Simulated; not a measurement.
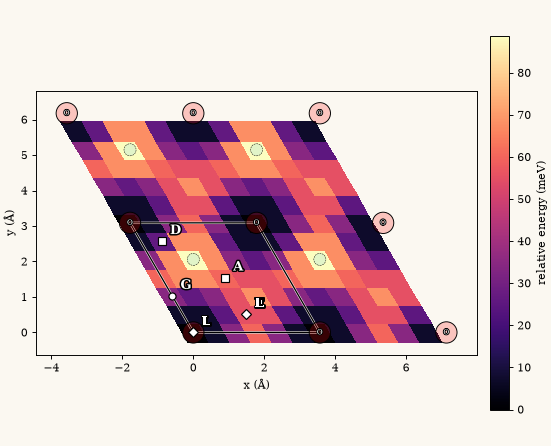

Ag on a HfO₂(111) slab cut from the Fm-3m phase, its upper half relaxed before the scan (6 atoms of substrate and one adsorbate in a 1 × 1 cell). Ag is moved over the surface cell; relaxed at each place: the height of the adsorbate's atoms; substrate rigid; the origin of the map has the adsorbate above O6. Places are given modulo a cell vector. The map is drawn in real space over the plane of the surface. The scan uses a 6 × 6 grid; 10 points were computed and 26 follow by symmetry. All energies are given in meV relative to the lowest grid point. With one adsorbate in each 1 × 1 cell, its nearest image is 3.6 Å away, so neighbouring adsorbates interact. All numbers below come from DFT PBEsol, scalar-relativistic, plane waves, PAW. Settings: cutoff 420 eV, k-mesh 9×9×1, gaussian smearing 0.05 eV, spin-polarised.

The picture shows one coloured cell a grid point, labelled circles for the atoms of the top layer and small ones for the second layer, the outline of one cell of the 2 × 2 shown, lettered points.

Question: Is L the lowest point of the computed grid?

Answer: Yes. L, at the top site over a surface O atom, (0/6, 0/6) of the cell vectors, has the lowest energy of the grid.

Question: What kind of point is each of A, D, G, L: minimum, saddle, maximum or slope?

Answer: A: saddle point; D: on a slope; G: on a slope; L: minimum. (In these two coordinates alone; a stationary point may lie a little off the grid point.)

Question: Rank the lettered points by energy, lowest first.

Answer: L (0 meV), D (26 meV), G (34 meV), E (55 meV), A (60 meV).

PAW datasets: the set soft_1.

Time and hardware: the run behind this (7 atoms in its input) took 8.4 min (wall time) on 2 threads of AMD EPYC 9R45 (Zen 5). Command: `dft run input.yaml --threads 2 --pin off --max-ram 6144MiB --backend cpu --events-out ev --progress --plain --runs-dir out`. The host was shared, so the time is rough. The program was a development build.
